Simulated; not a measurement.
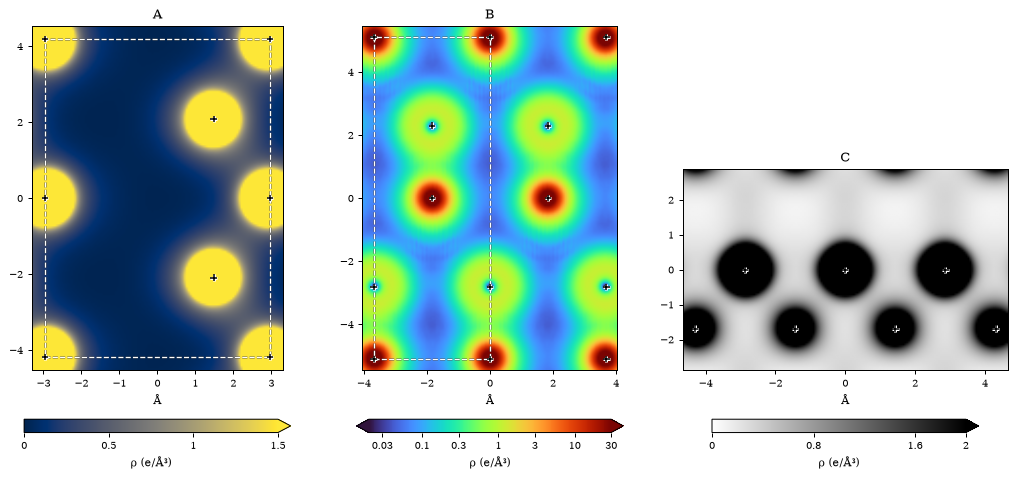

The valence electron density of 3 systems, each on a plane through atoms (crosses mark nuclei in the plane).

These are results of an electronic-structure code, DFT PBEsol, scalar-relativistic, plane waves, PAW, not measurements.

System 1: GeS, the (001) plane of the conventional cell. Space group Cmcm; a cell that goes back to a database of computed crystals (as listed there, or changed since), not necessarily the ambient phase; not relaxed (largest force 0.5 eV/Å).

```cif
data_structure
_symmetry_space_group_name_H-M 'P 1'
_symmetry_Int_Tables_number 1
_cell_length_a 3.6926
_cell_length_b 10.2213
_cell_length_c 4.0445
_cell_angle_alpha 90.000
_cell_angle_beta 90.000
_cell_angle_gamma 90.000
_cell_volume 152.65
loop_
_atom_site_label
_atom_site_type_symbol
_atom_site_fract_x
_atom_site_fract_y
_atom_site_fract_z
_atom_site_occupancy
Ge1 Ge 0.00000 0.13056 0.25000 1
Ge2 Ge 0.50000 0.63056 0.25000 1
Ge3 Ge 0.00000 0.86944 0.75000 1
Ge4 Ge 0.50000 0.36944 0.75000 1
S1 S 0.00000 0.35592 0.25000 1
S2 S 0.50000 0.85592 0.25000 1
S3 S 0.00000 0.64408 0.75000 1
S4 S 0.50000 0.14408 0.75000 1
```

System 2: InSb, the (110) plane of the conventional cell. Space group F-43m; computed pressure about 25 GPa in this cell.

```cif
data_structure
_symmetry_space_group_name_H-M 'P 1'
_symmetry_Int_Tables_number 1
_cell_length_a 5.9154
_cell_length_b 5.9154
_cell_length_c 5.9154
_cell_angle_alpha 90.000
_cell_angle_beta 90.000
_cell_angle_gamma 90.000
_cell_volume 206.99
loop_
_atom_site_label
_atom_site_type_symbol
_atom_site_fract_x
_atom_site_fract_y
_atom_site_fract_z
_atom_site_occupancy
In1 In 0.50000 0.50000 0.00000 1
In2 In 0.00000 0.50000 0.50000 1
In3 In 0.00000 0.00000 0.00000 1
In4 In 0.50000 0.00000 0.50000 1
Sb1 Sb 0.75000 0.75000 0.25000 1
Sb2 Sb 0.25000 0.75000 0.75000 1
Sb3 Sb 0.25000 0.25000 0.25000 1
Sb4 Sb 0.75000 0.25000 0.75000 1
```

System 3: TaN, the (110) plane of the conventional cell. Space group P-6m2.

Q: Match each panel to its system.

A: Panel A is system 2, InSb: the plane holds In and Sb. In–Sb (2.56 Å): ρ is about 0.51 e/Å³ halfway. Panel B is system 1, GeS: the plane holds Ge and S. Ge–S (2.30 Å): ρ at the midpoint is about 0.62 e/Å³. Panel C is system 3, TaN: the plane holds Ta and N. Ta–N (2.22 Å): ρ at the midpoint is about 0.56 e/Å³.

Wall time of the runs: PBEsol single point (4 atoms), 21 s; PBEsol cell relaxation (2 runs, 2 atoms), 96 s to 2 min each. They ran on one thread of various Arm Neoverse and Intel Xeon processors. Launch command of the longest: `dft run input.yaml --threads 1 --pin off --max-ram 3072MiB --backend cpu --events-out ev --progress --plain --runs-dir out`. This isn't a like-for-like benchmark. The hosts were shared, so the times are rough. The program was a development build.
